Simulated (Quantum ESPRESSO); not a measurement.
## Single-point calculation of TiO2 (part 3 of 3)

Continued. System: TiO2 (Pnma, 12 atoms in the cell). Method: Kohn-Sham DFT of a periodic cell, PBE, SSSP 1.3 efficiency PBE, no spin polarisation (Quantum ESPRESSO 7.5); cutoff 748.31 eV, 3×9×6 k-mesh, fermi-dirac of 0.05 eV. The structure derives from an entry of the Crystallography Open Database.

Geometry of the input (Å; fractional positions):
```
9.4590  0.0000  0.0000
0.0000  2.9585  0.0000
0.0000  0.0000  4.9022
Ti 0.6369  0.2500  0.5646
Ti 0.3631  0.7500  0.4354
Ti 0.8631  0.7500  0.0646
Ti 0.1369  0.2500  0.9354
O  0.4724  0.2500  0.2916
O  0.5276  0.7500  0.7084
O  0.0276  0.7500  0.7916
O  0.9724  0.2500  0.2084
O  0.7663  0.2500  0.8635
O  0.2337  0.7500  0.1365
O  0.7337  0.7500  0.3635
O  0.2663  0.2500  0.6365
```

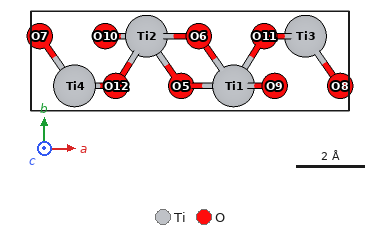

*The structure as given in the input (ball-and-stick view of the cell of the calculation, along the c axis; atoms are numbered from 1 in the order of the input). An atom can appear more than once, as a periodic image.*

Log, continued:
```
   -49.1748 -49.1742 -49.1698 -49.1691 -25.7650 -25.7600 -25.7501 -25.7449
   -25.4509 -25.4342 -25.4175 -25.4065 -25.3756 -25.3754 -25.3706 -25.3685
    -9.4401  -9.4082  -9.3345  -9.2801  -9.0083  -8.9265  -8.8628  -8.8160
     2.7828   2.8915   2.9934   3.1141   3.4953   3.5696   3.6359   3.7249
     4.0875   4.2432   4.4079   4.7340   5.0807   5.1991   5.2876   5.4238
     5.6219   5.6759   5.8558   5.8942   6.1274   6.2244   6.3386   6.4092
    10.0218  10.0411  10.2398  10.3015  10.7810  10.8170  10.8714  10.8863
    11.1741  11.2257  11.2886  11.3102  12.7721  12.7964

          k = 0.3333 1.4210 0.6432 (  6362 PWs)   bands (ev):

   -49.1747 -49.1743 -49.1697 -49.1693 -25.7633 -25.7604 -25.7500 -25.7470
   -25.4495 -25.4407 -25.4134 -25.4078 -25.3746 -25.3744 -25.3705 -25.3691
    -9.4270  -9.4086  -9.3170  -9.2880  -8.9961  -8.9476  -8.8532  -8.8277
     2.7174   2.7696   2.9198   2.9875   3.5557   3.6212   3.6896   3.7643
     3.9469   4.1498   4.3190   4.5863   5.1578   5.2844   5.3354   5.4744
     5.7097   5.7141   5.8146   6.0133   6.2674   6.3798   6.5121   6.5751
    10.0271  10.0778  10.2129  10.2514  10.7786  10.7955  10.8767  10.8958
    11.0936  11.1296  11.1760  11.2043  12.7967  12.8488

          k = 0.3333 1.4210-0.9648 (  6364 PWs)   bands (ev):

   -49.1744 -49.1744 -49.1695 -49.1695 -25.7614 -25.7614 -25.7490 -25.7490
   -25.4461 -25.4461 -25.4101 -25.4101 -25.3740 -25.3740 -25.3699 -25.3699
    -9.4135  -9.4135  -9.3020  -9.3020  -8.9721  -8.9721  -8.8423  -8.8423
     2.6997   2.6997   2.9027   2.9027   3.6780   3.6780   3.7016   3.7016
     3.9677   3.9677   4.4080   4.4080   5.2966   5.2966   5.3828   5.3828
     5.7135   5.7135   5.9390   5.9390   6.4507   6.4507   6.6101   6.6101
    10.0799  10.0799  10.1897  10.1897  10.7719  10.7719  10.8943  10.8943
    11.0654  11.0654  11.1425  11.1425  12.8401  12.8402

     the Fermi energy is     8.3570 ev

!    total energy              =    -811.83001566 Ry
     estimated scf accuracy    <          2.2E-09 Ry
     smearing contrib. (-TS)   =      -0.00000000 Ry
     internal energy E=F+TS    =    -811.83001566 Ry

     The total energy is F=E-TS. E is the sum of the following terms:
     one-electron contribution =    -334.18453937 Ry
     hartree contribution      =     209.81379197 Ry
     xc contribution           =    -131.58786653 Ry
     ewald contribution        =    -479.73511081 Ry
     one-center paw contrib.   =     -76.13629092 Ry

     convergence has been achieved in  12 iterations

     Computing stress (Cartesian axis) and pressure

     negative rho (up, down):  4.445E-03 0.000E+00
          total   stress  (Ry/bohr**3)                   (kbar)     P=       12.72
   0.00007146   0.00000000   0.00000000           10.51        0.00        0.00
   0.00000000   0.00012811   0.00000000            0.00       18.84        0.00
   0.00000000   0.00000000   0.00005994            0.00        0.00        8.82

=------------------------------------------------------------------------------=
   JOB DONE.
=------------------------------------------------------------------------------=
```

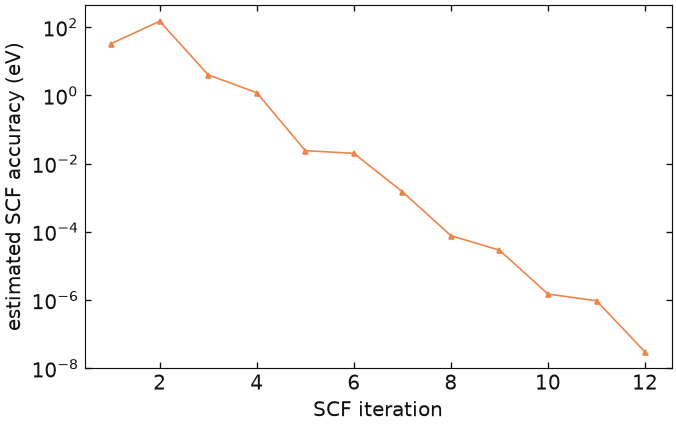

*Convergence of the self-consistent field: estimated SCF accuracy against the iteration.*

The field takes 12 iterations in all.

Key numbers:

- outcome: converged
- space group (tolerance 0.01 Å): Pnma (62)
- electrons treated: 96
- free energy: −11045.5101 eV
- Fermi energy: 8.357 eV
- gap on the k-point mesh: 2.48 eV
- pressure: 1.27 GPa
- wall time: 2 min (CPU time 4 min)
- peak memory: 0.92 GiB

Notes on the run: negative rho.

Hardware used: 2 MPI ranks of Intel Xeon 6975P-C (Granite Rapids). The host was shared with other jobs.
